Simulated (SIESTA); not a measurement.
**A series of single points on Sb**

System: Sb (I4/mmm, 1 atom in the cell).
Method: Kohn-Sham DFT of a periodic cell, PBEsol, PseudoDojo 0.4 standard, converted to PSML, no spin polarisation (SIESTA 5.4.2).

The 7 runs differ only in the geometry, by an even scaling of the cell at fixed fractional positions. The structure derives from a Materials Project entry.

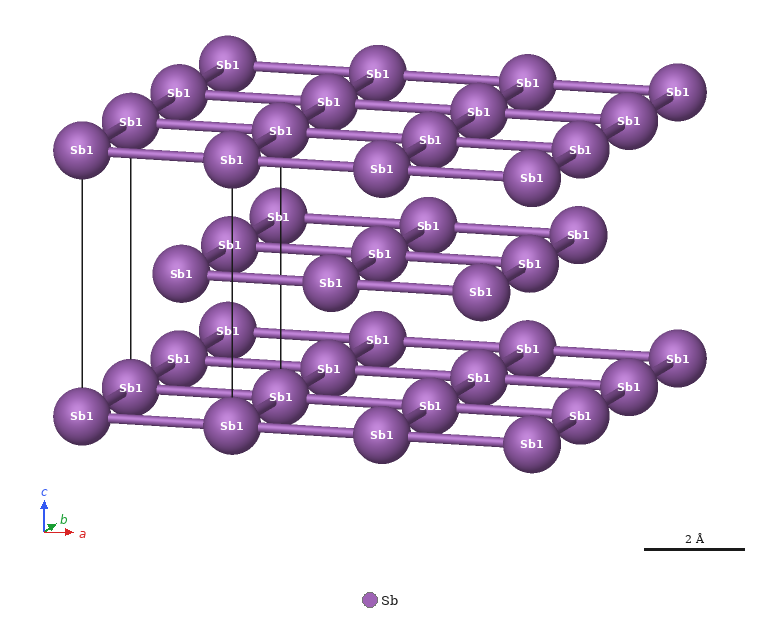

Figure 1. The structure of run 4 (ball-and-stick view of the cell 2 times as large as that of the calculation, set on its symmetry axes, repeated 3 × 3 × 1, seen slightly off an axis; atoms are numbered from 1 in the order of the input). An atom can appear more than once, as a periodic image.

**Input of run 4**
```
SystemName                      Sb
SystemLabel                     Sb
NumberOfSpecies                 1
NumberOfAtoms                   1
%block ChemicalSpeciesLabel
  1  51 Sb
%endblock ChemicalSpeciesLabel

LatticeConstant                 1.0 Ang
%block LatticeVectors
    -1.5765401831     1.5765401831     2.7119384313
     1.5765401831    -1.5765401831     2.7119384313
     1.5765401831     1.5765401831    -2.7119384313
%endblock LatticeVectors
AtomicCoordinatesFormat         Fractional
%block AtomicCoordinatesAndAtomicSpecies
     0.0000000000     0.0000000000     0.0000000000  1  Sb
%endblock AtomicCoordinatesAndAtomicSpecies

%block kgrid.MonkhorstPack
   12   0   0  0.0
    0  12   0  0.0
    0   0  12  0.0
%endblock kgrid.MonkhorstPack
XC.Functional                   GGA
XC.Authors                      PBEsol
PAO.BasisSize                   DZP
PAO.EnergyShift                 0.003 Ry
Mesh.Cutoff                     500 Ry
OccupationFunction              FD
ElectronicTemperature           0.05 eV
MaxSCFIterations                120
SCF.MustConverge                false
SCF.Mixer.Method                Pulay
SCF.Mixer.Weight                0.25
SCF.Mixer.History               8
SCF.DM.Tolerance                5.0e-05
SCF.H.Tolerance                 1.0e-03 eV
WriteForces                     true
Charge.Mulliken                 end
%block PAO.Basis
  Sb 4
  n=5 0 2
    5.972 0.000
  n=5 1 2
    7.842 0.000
  n=4 2 2
    3.490 0.000
  n=5 2 1
    7.842
%endblock PAO.Basis
```

Command:
```bash
siesta < Sb.fdf > Sb.out 2>&1
```

Lattice vectors (Å) and fractional positions of run 4:
```
  -1.576540    1.576540    2.711938
   1.576540   -1.576540    2.711938
   1.576540    1.576540   -2.711938
Sb  0.000000  0.000000  0.000000
```

Run 5 differs from it as follows:
```diff
-    -1.5765401831     1.5765401831     2.7119384313
-     1.5765401831    -1.5765401831     2.7119384313
-     1.5765401831     1.5765401831    -2.7119384313
+    -1.5869811508     1.5869811508     2.7298988119
+     1.5869811508    -1.5869811508     2.7298988119
+     1.5869811508     1.5869811508    -2.7298988119
```

**Results, with one run withheld**

| run | volume per atom (Å³) | free energy per atom, from the lowest run given (meV) | pressure (GPa) |
| --- | --- | --- | --- |
| 1 | 25.344 | 32.27 | 5.63 |
| 2 | 25.883 | 14.90 | 3.82 |
| 3 | 26.423 | 4.86 | 2.17 |
| 4 | 26.962 | 0.00 | 0.74 |
| 5 | 27.501 | ? | ? |
| 6 | 28.040 | 5.76 | −1.80 |
| 7 | 28.580 | 13.77 | −2.90 |

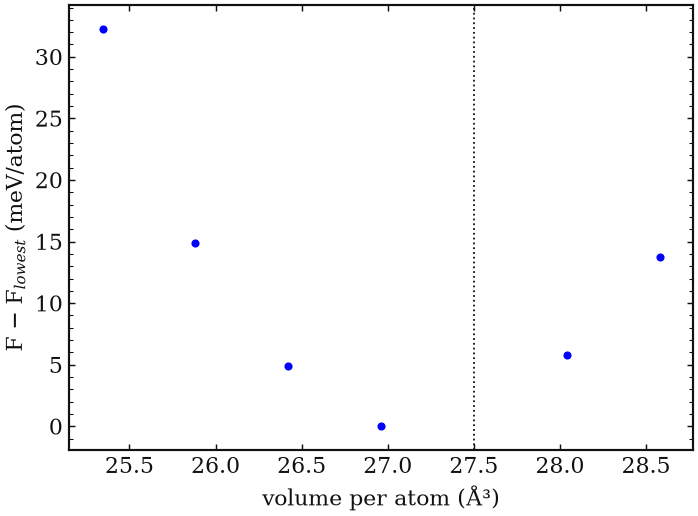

Figure 2. Free energy per atom of the runs given; the dotted line marks run 5.

What should run 5 give?

A cubic polynomial in V^(−2/3) (the Birch–Murnaghan form), fitted to the 6 runs given, misses them by at most 0.26 meV per atom. With x = V^(−2/3) − 0.11157 Å⁻², it reads F = 0.81472 + 1973.8 x + 1.1372e+06 x² + 1.9637e+07 x³ (meV per atom). At run 5 it gives 0.86 meV per atom, and the run itself gives 1.65. The slope of the fit gives a pressure −dF/dV of −0.83 GPa there, and the run prints −0.63 GPa. The two needn't agree exactly: the fit is approximate, and the printed stress carries an error of its own. The fit has its minimum at 27.157 Å³ per atom, where V d²F/dV² gives 69.7 GPa. Cell shape and fractional positions are held, so this is the stiffness under even scaling; the relaxed bulk modulus wasn't computed. The fit misses that run by 0.79 meV per atom.

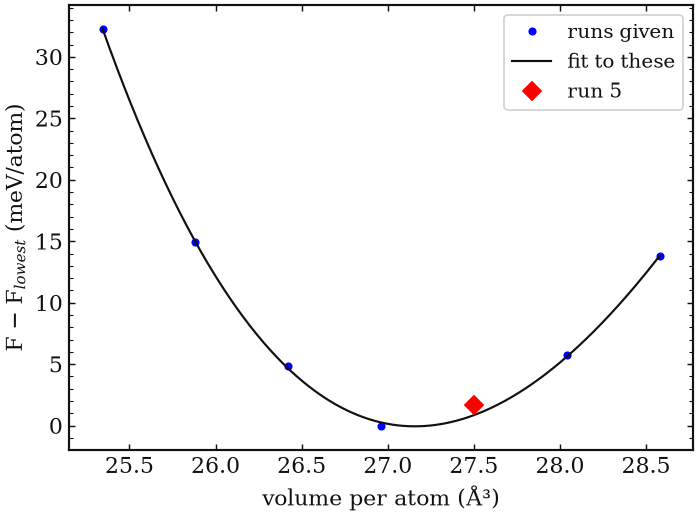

Figure 3. The fit and the withheld run.

**Some lines of the output (run 5)**
```
[...]
outcell: Cell volume (Ang**3)        :     27.5011
stepf: Fermi-Dirac step function
siesta: Etot    =     -2469.712732
siesta: FreeEng =     -2469.717997
        iscf     Eharris(eV)        E_KS(eV)     FreeEng(eV)     dDmax    Ef(eV) dHmax(eV)
siesta: E_KS(eV) =            -2469.7363
siesta: E_KS - E_eggbox =     -2469.7363
siesta: Etot    =     -2469.736304
siesta: FreeEng =     -2469.741809
siesta:         Fermi =      -4.030067
siesta: Cell volume =         27.501101 Ang**3
    Orbital volume contribution        =           1.120040 eV
```

Notes: Points of doubt noted for this run: mulliken charges mean little with such far-reaching orbitals. With a small basis of atomic orbitals these values can differ much from converged plane-wave results.

Time and hardware: 7 timed runs behind this (PBEsol single point) took 20 to 23 s of wall time each (median 20 s), on one thread of Arm Neoverse V1. The hosts were shared with other jobs, which can slow a run.
